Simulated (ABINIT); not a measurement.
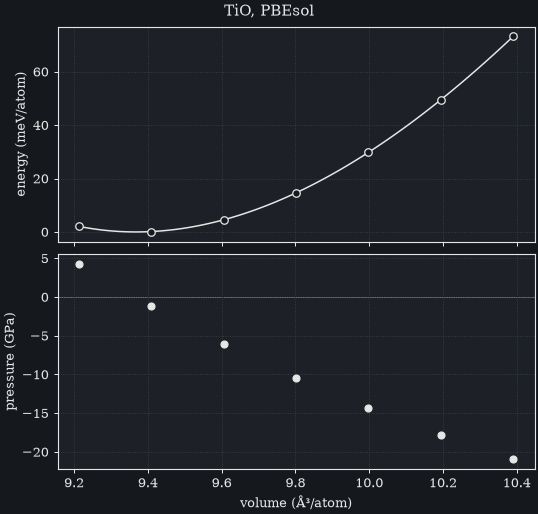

Energy and pressure against volume for TiO, space group P6_3/mmc (No. 194).

A third-order Birch–Murnaghan fit gives V0 = 9.37 Å³/atom, B0 = 254 GPa and B′ = 4.4. The energy is 2.07 meV/atom at volume 9.21 Å³/atom and 73.19 meV/atom at 10.39 Å³/atom; the lowest computed point is at volume 9.41 Å³/atom (0.15 meV/atom), in a single well. The pressure falls from 4.30 GPa at volume 9.21 Å³/atom to −20.95 GPa at 10.39 Å³/atom, and changes sign near 9.37 Å³/atom.

How it was computed, with ABINIT 10.8.3: plane-wave DFT, no spin polarisation; energies at scaled volumes of the given cell, shape and fractions fixed, counted from the fit's minimum, third-order Birch-Murnaghan fit. Level: PBEsol.

| setting | value |
| --- | --- |
| k mesh | 11×11×5 |
| occupations | Fermi–Dirac |
| smearing width | 0.05 eV |
| potentials | PseudoDojo NC SR PBEsol v0.4.1 standard |
| wave cutoff | 1143 eV |

The given structure:
```
Ti O
1.0
     2.85161    0.00000    0.00000
    -1.42580    2.46956    0.00000
     0.00000    0.00000    5.56750
Ti O
2 2
Direct
  0.66667 0.33333 0.75000
  0.33333 0.66667 0.25000
  0.00000 0.00000 0.50000
  0.00000 0.00000 0.00000
```

Limits of the calculation: pressures at fixed basis lie under the slope of the energies; shape and atomic fractions are frozen while scaling, which makes layered, chain and framework solids too stiff.

Input file:
```
# Datasets: one volume each
ndtset 7
scalecart1 3*0.9795861087
scalecart2 3*0.9864848297
scalecart3 3*0.9932883884
scalecart4 3*1.0000000000
scalecart5 3*1.0066227096
scalecart6 3*1.0131594038
scalecart7 3*1.0196128224

# Pseudopotentials
pp_dirpath "./"
pseudos "Ti.upf, O.upf"

# Structure
acell 3*1.0 Angstrom
rprim
     2.8516080131     0.0000000000     0.0000000000
    -1.4258040066     2.4695649810     0.0000000000
     0.0000000000     0.0000000000     5.5675030000
ntypat 2
znucl 22 8
natom 4
typat 1 1 2 2
xred
     0.6666666667     0.3333333333     0.7500000000
     0.3333333333     0.6666666667     0.2500000000
     0.0000000000     0.0000000000     0.5000000000
     0.0000000000     0.0000000000     0.0000000000

# Plane-wave basis
ecut 1142.878222 eV

# k points
kptopt 1
ngkpt 11 11 5
nshiftk 1
shiftk 0.0 0.0 0.0

# Exchange and correlation
ixc -116133

# Bands and occupations
nband 22
occopt 3
tsmear 0.05 eV

# SCF cycle
nstep 100
tolvrs 1.0e-10

# Output
iomode 3
prtwf 0
prtden 0
prteig 0
prtebands 0
enunit 2
```

Launched with:
```bash
mpirun --bind-to none -np 4 abinit run.abi > log 2>&1
```

Cost: the PBEsol equation of state behind this (4 atoms in its input) took 7.8 min on 4 MPI ranks of Arm Neoverse V2. The host was shared with other jobs.
